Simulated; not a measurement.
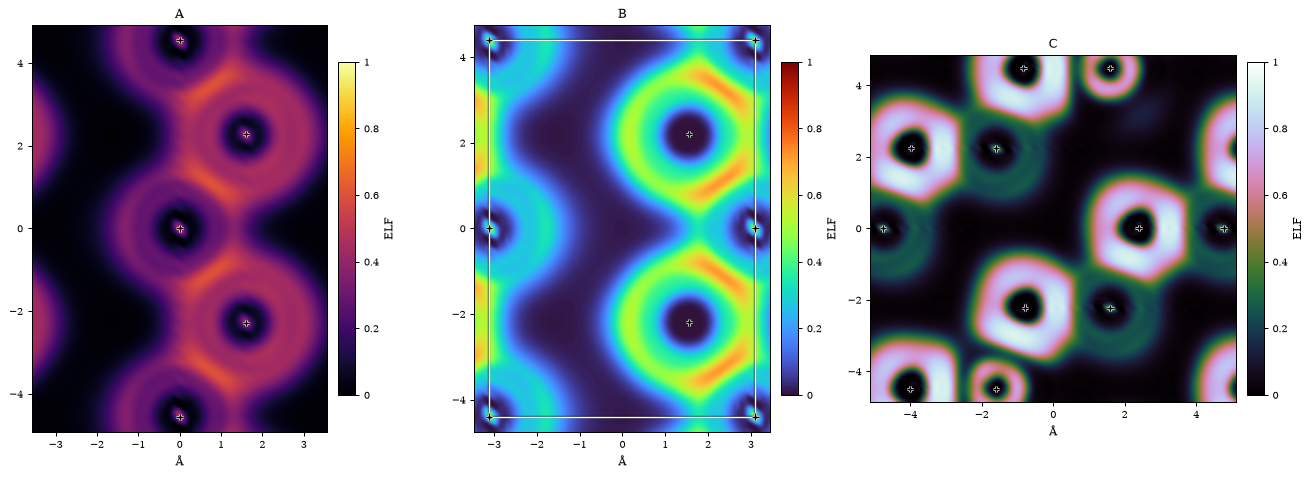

The electron localisation function of 3 systems, each on a plane through atoms (crosses mark nuclei in the plane).

Theory: DFT PBE, scalar-relativistic, plane waves, PAW.

System 1: TiGa15P16 (cell with a defect), the (101̄) plane of the calculation cell. Spin-polarised.

```
CELL_PARAMETERS angstrom
-5.50512 5.50512 -5.50512
5.50512 -5.50512 -5.50512
-5.50512 -5.50512 5.50512
ATOMIC_POSITIONS crystal
Ti 0.49958 0.25037 0.24985
Ga 0.24799 0.25020 0.50080
Ga 0.99957 0.25037 0.74985
Ga 0.75062 0.99947 0.24985
Ga 0.75069 0.25052 0.99843
Ga 0.49943 0.99879 0.50082
Ga 0.24856 0.99933 0.74792
Ga 0.99958 0.75037 0.24986
Ga 0.99703 0.99923 0.99888
Ga 0.75117 0.75291 0.50129
Ga 0.49958 0.75036 0.74985
Ga 0.24869 0.50139 0.24985
Ga 0.24846 0.74782 0.99889
Ga 0.00213 0.50195 0.50127
Ga 0.75047 0.50126 0.75177
Ga 0.49974 0.50149 0.99842
P 0.49919 0.99641 0.24986
P 0.24916 0.99995 0.49908
P 0.00032 0.00162 0.75071
P 0.75001 0.75003 0.24987
P 0.74833 0.99996 0.99932
P 0.49970 0.74964 0.50037
P 0.25083 0.75107 0.75069
P 0.99923 0.50079 0.24983
P 0.99993 0.75070 0.00062
P 0.75355 0.50432 0.50341
P 0.49945 0.50076 0.74900
P 0.24561 0.24996 0.24983
P 0.24918 0.49911 0.99933
P 0.99886 0.25049 0.50038
P 0.74998 0.25026 0.74902
P 0.49996 0.25076 0.99627
```

System 2: GaBi, the (011) plane of the conventional cell. Space group F-43m; a cell that goes back to a database of computed crystals (as listed there, or changed since), not necessarily the ambient phase.

```yaml
crystal:
  lattice:
    - [6.45212, 0.00000, 0.00000]
    - [0.00000, 0.00000, -6.45212]
    - [0.00000, 6.45212, 0.00000]
  atoms:
    - { symbol: Ga, position: [0.50000, 0.50000, 0.00000] }
    - { symbol: Ga, position: [0.00000, 0.50000, 0.50000] }
    - { symbol: Ga, position: [0.00000, 0.00000, 0.00000] }
    - { symbol: Ga, position: [0.50000, 0.00000, 0.50000] }
    - { symbol: Bi, position: [0.25000, 0.75000, 0.25000] }
    - { symbol: Bi, position: [0.75000, 0.75000, 0.75000] }
    - { symbol: Bi, position: [0.75000, 0.25000, 0.25000] }
    - { symbol: Bi, position: [0.25000, 0.25000, 0.75000] }
```

System 3: GaSb, the (011) plane of the conventional cell. Space group F-43m.

```
CELL_PARAMETERS angstrom
6.21384 0.00000 0.00000
0.00000 0.00000 -6.21384
0.00000 6.21384 0.00000
ATOMIC_POSITIONS crystal
Ga 0.50000 0.50000 0.00000
Ga 0.00000 0.50000 0.50000
Ga 0.00000 0.00000 0.00000
Ga 0.50000 0.00000 0.50000
Sb 0.75000 0.75000 0.25000
Sb 0.25000 0.75000 0.75000
Sb 0.25000 0.25000 0.25000
Sb 0.75000 0.25000 0.75000
```

### Match each panel to its system.

Panel A is system 2, GaBi: the plane holds Ga and Bi. Ga–Bi (2.79 Å): the ELF peaks at about 0.60 between the atoms. Panel B is system 3, GaSb: the plane holds Ga and Sb. Ga–Sb (2.69 Å): the ELF peaks at about 0.70 between the atoms. Panel C is system 1, TiGa15P16: the plane holds Ti, Ga and P. Ga–P (2.38 Å): the ELF peaks at about 0.90 in the valence shell of P, 0.9 Å from its nucleus, and is about 0.75 at the midpoint.

Wall times: PBE cell relaxation (2 runs, 2 atoms), 9.5 to 59 s each on 1 to 2 threads; PBE relaxation (32 atoms), 4.1 min on 4 threads. They ran on AMD EPYC 9R45 (Zen 5) or Intel Xeon Platinum 8375C (Ice Lake). Launch command of the longest: `dft run input.yaml --threads 4 --pin off --max-ram 8192MiB --backend cpu --events-out ev --progress --plain --runs-dir out`. The times give a sense of scale, and aren't a controlled comparison. The hosts were shared, and the program was a development build.
